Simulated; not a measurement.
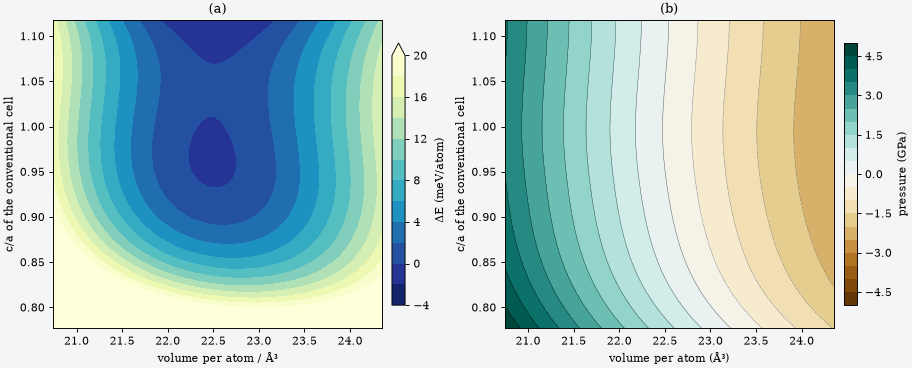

Mg (I4/mmm, No. 139; 1 atom in the cell). The energy is mapped over volume and the cell's shape. First axis: volume per atom. Second axis: c/a of the conventional cell. Nothing is relaxed (symmetry fixes all fractional coordinates). The scan uses a 7 × 7 grid. Points are written as (first, second). All energies are given in meV/atom relative to the relaxed crystal. Level of theory: DFT PBEsol, scalar-relativistic, plane waves, PAW. Settings: cutoff 520 eV, k-mesh 20×20×20, gaussian smearing 0.15 eV, no spin polarisation.

Panel (a) is the energy and panel (b) the computed pressure on the same grid.

In the figure: filled contours, one colour for all values above the top of the scale. Between grid points the surface is interpolated.

How does the pressure vary over the map, and what is it at the lowest grid point?

Answer. It runs from −2.5 GPa at (24.35 Å³, 0.990) to 4.9 GPa at (20.74 Å³, 0.777). At the lowest grid point, (22.55 Å³, 1.118), it is 0.0 GPa. That point lies on the edge of the scan.

Cost: the run behind this needed 12 min on one thread of Arm Neoverse N1. The command was `dft run input.yaml --threads 1 --pin off --max-ram 2048MiB --backend cpu --events-out ev --progress --plain --runs-dir out`. The host was shared, so the time is rough. The program was a development build.
